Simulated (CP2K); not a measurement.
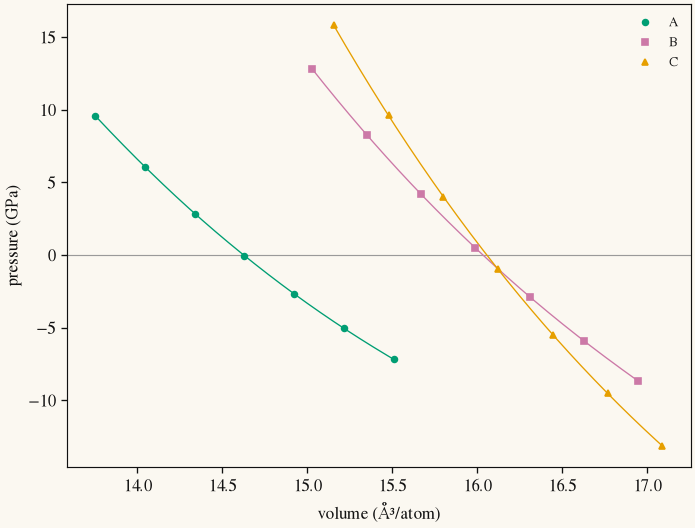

The plot gives the computed pressure against volume, with one curve for each compound, for TaRu, TiMo and TiSi (all in space group Cmmm (No. 65)). The labels are replaced by letters.

Method: DFT in Gaussian orbitals with a plane-wave density, no spin polarisation; energies at scaled volumes of the given cell, shape and fractions fixed, counted from the fit's minimum, third-order Birch-Murnaghan fit (CP2K 2026.2). Level: PBE.

- occupations: Fermi–Dirac
- smearing width: 0.05 eV
- potentials: GTH PBE with UZH TZVP basis
- density cutoff: 6123 eV

Which letter stands for which compound?

Answer. A: TiSi; B: TiMo; C: TaRu.

Note: the atomic fractions, and in a volume scan the shape, are frozen while scaling, which makes layered, chain and framework solids too stiff.

Cost: 3 timed runs behind this (PBE equation of state; inputs of 2 atoms) took 15 to 20 min of wall time each, on one thread of AMD EPYC 7R43 (Zen 3) or Arm Neoverse V2. The hosts were shared with other jobs, which can slow a run.
